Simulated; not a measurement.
# Si15O (cell with a defect): what the fields show

The calculation's input:

```
crystal:
  lattice:
    - [0.0, 5.46967665, -5.46967665]
    - [5.46967665, 5.46967665, 0.0]
    - [5.46967665, 0.0, -5.46967665]
  atoms:
    - { symbol: O, position: [0.1174012094, 0.1364989963, 0.1131824662] }
    - { symbol: Si, position: [0.125, 0.625, 0.125] }
    - { symbol: Si, position: [0.625, 0.125, 0.125] }
    - { symbol: Si, position: [0.625, 0.625, 0.125] }
    - { symbol: Si, position: [0.125, 0.125, 0.625] }
    - { symbol: Si, position: [0.125, 0.625, 0.625] }
    - { symbol: Si, position: [0.625, 0.125, 0.625] }
    - { symbol: Si, position: [0.625, 0.625, 0.625] }
    - { symbol: Si, position: [0.2458366167, 0.7480863817, 0.2456011576] }
    - { symbol: Si, position: [0.2491975294, 0.2452411325, 0.2543293317] }
    - { symbol: Si, position: [0.75, 0.75, 0.25] }
    - { symbol: Si, position: [0.7488813594, 0.2536716763, 0.2427233955] }
    - { symbol: Si, position: [0.25, 0.75, 0.75] }
    - { symbol: Si, position: [0.2384530532, 0.2512572477, 0.7474649841] }
    - { symbol: Si, position: [0.75, 0.75, 0.75] }
    - { symbol: Si, position: [0.75, 0.25, 0.75] }
  host:
    lattice:
      - [0.0, 2.734838325, 2.734838325]
      - [2.734838325, 0.0, 2.734838325]
      - [2.734838325, 2.734838325, 0.0]
    atoms:
      - { symbol: Si, position: [0.75, 0.75, 0.75] }
      - { symbol: Si, position: [0.5, 0.5, 0.5] }
basis:
  ecutwfc: 420
  xc_grid: 2
kpoints:
  mp_grid: { grid: [2, 2, 2], shift: [0.0, 0.0, 0.0] }
hamiltonian:
  xc: pbe
scf:
  occupations: { method: gaussian, width: 0.01 }
output:
  forces: true
  stress: false
  eigenvalues: true
  charged_corrections:
    defect_position: [0.125, 0.125, 0.125]
    epsilon: [[12.9813, 0.0, 0.0], [0.0, 12.9813, 0.0], [0.0, 0.0, 12.9813]]
  write_density: true
  write_potential: true
  elf: true
  volumetric_format: npy
relax:
  adjacent_minimum: "off"
  f_tol: 0.025
  max_steps: 45
```

Launched as:

```sh
dft run input.yaml --threads 2 --pin off --max-ram 5120MiB --backend cpu --events-out ev --progress --plain --runs-dir out
```

The fields are those of the relaxed geometry.

The calculation used an electronic-structure code, DFT PBE, scalar-relativistic, plane waves, PAW.

In a PAW calculation such maps are meaningful between the atoms, not at the nuclei.

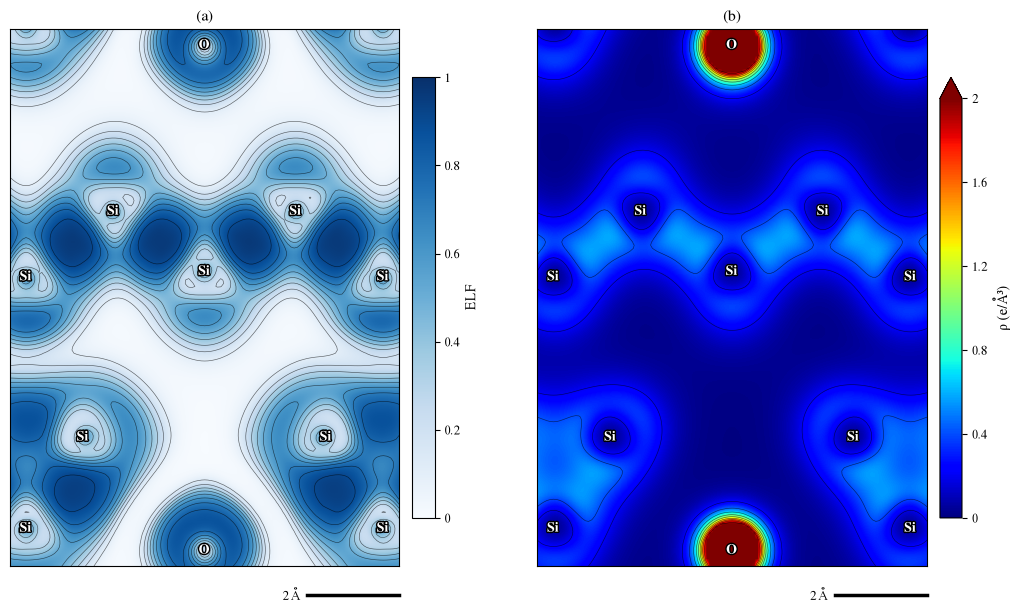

Figure 1. (a) electron localisation function; (b) valence charge density (pseudo) on the (101̄) plane of the calculation cell.

What does the map show?

Answer. Atoms in the plane: O and Si. Si–Si (2.33 Å): ρ at the midpoint is about 0.55 e/Å³; the ELF peaks at about 0.90 between the atoms; a shared electron pair. Between the atoms the lowest density in this plane is 0.007 e/Å³. The ELF also peaks beside O, away from the bonds: lone-pair regions.

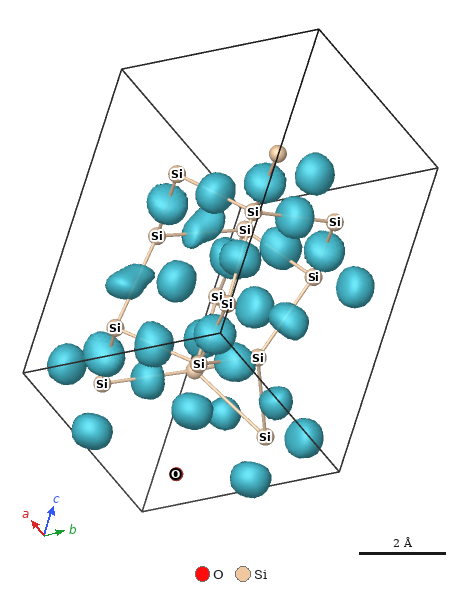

Figure 2. Isosurface of the ELF at 0.9 (cyan), seen at an oblique angle. Core shells and regions of very low density are left out. Sticks mark near contacts.

What do the ELF domains correspond to?

Answer. The surface consists of 28 regions between bonded Si–Si atoms (shared pairs), counted in one cell of 16 atoms. Regions shared between cells count once.


Si–O (1.72 Å): the ELF peaks at about 0.85 between the atoms, as expected for a polar covalent bond.

Does the calculation make it a metal, or give it a gap?

Answer. It is gapped, with a Kohn–Sham gap of 0.71 eV at the computed k-points, an upper bound to the gap of this method.

Timing: the PBE relaxation behind this (16 atoms in its input) took 67 s (wall time) on 2 threads of Arm Neoverse V1, with a peak memory of 0.62 GiB. The machine was shared with other jobs. The program was a development build.
